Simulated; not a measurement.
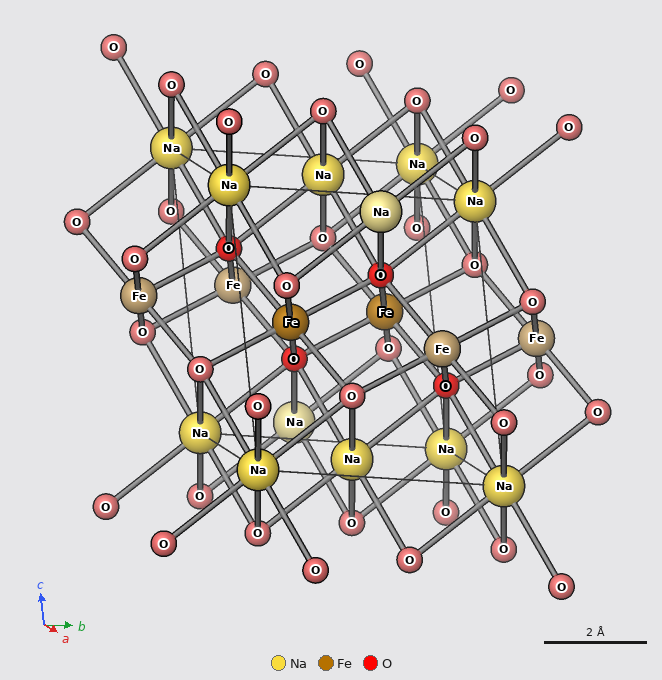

Ball-and-stick drawing of the structure, looking slightly off an axis. The frame is the cell (the run's own, in a reduced setting); atoms at its boundary are shown with their periodic copies. Outside the box, the atoms bonded to those within are drawn, in fainter colours.

Computed with an electronic-structure code, DFT, PAW plane waves, PBE+U. Settings: a kinetic-energy cutoff of 420 eV, k-points about 0.35 Å⁻¹ apart, Fermi-Dirac smearing of 0.014 eV, U_eff = 4.79 eV on Fe d, U_eff = 5.06 eV on O p, collinear spins. The state is antiferromagnetic.

Q: What charge does Bader's analysis assign to each element?

A: Na +0.86 e; Fe +1.97 e; O -1.42 e.

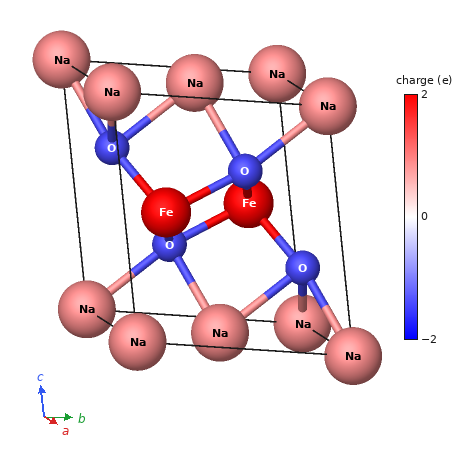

The atoms coloured by those charges.

The cell started as a structure as deposited in the Crystallography Open Database, scaled to 97.5 % of the listed volume. This is the structure after a relaxation with DFT, PAW plane waves, PBE+U.

Timing: the run behind this (8 atoms in its input) took 8.1 min on 2 threads of Arm Neoverse V2, with a peak memory of 1 GiB. The host was shared, so the time is rough. The program was a development build.
